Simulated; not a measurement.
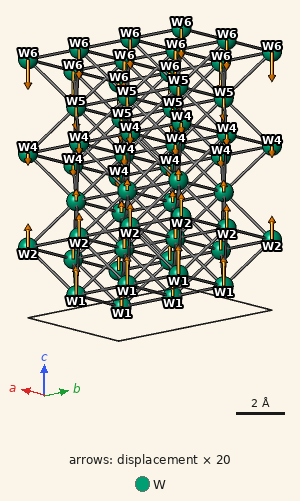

A relaxation of a slab of composition W (cut from the Fm-3m phase). The starting structure is drawn; orange arrows show the displacements, 20 times their true length.

The picture is a ball-and-stick view of the 2 × 3 repeat of the cell, outlined in the plane, without the vacuum, seen from a free direction.

Case: (1 0 0) slab, atoms relaxed. The slab is the (1 0 0) face of W.

All numbers below come from DFT PBE, scalar-relativistic, plane waves, PAW. (plane-wave cutoff 420 eV; k-point mesh 12 × 12 × 1; occupations gaussian; smearing width 0.1 eV; no spin polarisation; dipole correction; atoms relaxed in a fixed cell; force threshold 0.02 eV/Å; at most 60 steps)

**What did the optimiser do to the structure, and how much energy did it gain?**

Over 2 accepted moves (3 points after the start) the energy falls by 3.6 meV per cell of the calculation. The largest force component goes from 0.054 to 0.01 eV/Å. The line search rejected the trial step at point 2 of the run, counted from 0. The largest moves relative to the structure's centre, 0.066 Å, are those of W atoms. The cell stays as it was. Among the contacts that change: W–W 2.855 → 2.816 Å, W–W 2.855 → 2.845 Å. The run took 3.9 min on 1 thread of Intel(R) Xeon(R) Processor @ 2.50GHz (Skylake/Cascade Lake), with other jobs on the host, peak memory 0.54 GiB.
